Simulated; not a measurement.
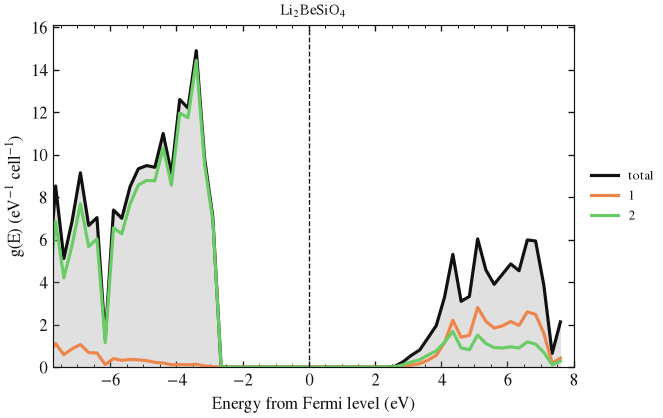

Density of states. Energies are counted from the Fermi level. The partial curves are projected on Löwdin-orthogonalised atomic shells.

The material is Li$_{2}$BeSiO$_{4}$, space group Pc, 16 atoms in the cell, a database entry, rescaled.

DFT with PBE, PAW plane waves, no spin polarisation, 5×5×4 k mesh, 420 eV cutoff, Fermi-Dirac smearing of 0.1 eV.

Question: Assign each number in the legend. The candidates: O, Si.

Answer: 1 is Si; 2 is O.

Question: Metal or insulator, going by the density of states?

Answer: There is a gap; over the k points computed it is 5.20 eV.

The atoms aren't at rest in this cell (largest force 8.1 eV/Å), so the relaxed material can differ. The cell is at 10 GPa in this functional.

Run time: the run behind this (16 atoms in its input) took 2.9 min of wall time on one thread (processor not recorded). The program was a development build.
